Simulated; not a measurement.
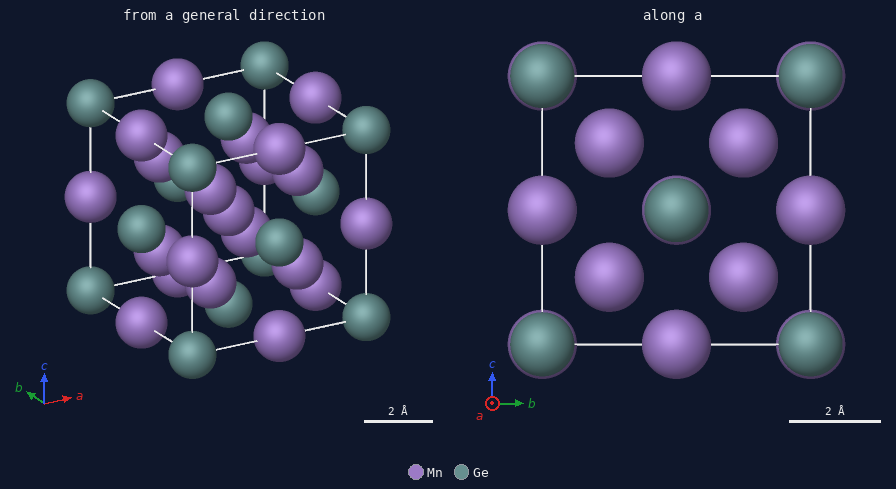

The crystal in a spheres-only representation, seen from a general direction and along the a axis. The conventional unit cell is drawn as a box.

Lattice: a = 5.937 Å, b = 5.937 Å, c = 5.937 Å, α = 90.00°, β = 90.00°, γ = 90.00°.

Find the formula by counting the atoms in the cell.

Mn₃Ge. The cell holds 12 Mn, 4 Ge, counting shared atoms by their share.

What lattice type does the structure have?

Face-centred cubic.

What structure family is shown?

D0₃ (BiF₃ or Fe₃Al type).

The structure comes from a structure listed in the Materials Project. The cell was then strained or its atoms displaced on purpose. The program was used for an electronic-structure calculation on it.

At this level of theory the cell isn't at rest (stretched, at -14 GPa), so its distances can differ from those at equilibrium, the more so the softer the solid.

The PBE single point behind this (4 atoms in its input) took 31 s of wall time on one thread of Arm Neoverse V2. The host was shared, so the time is rough. The program was a development build.
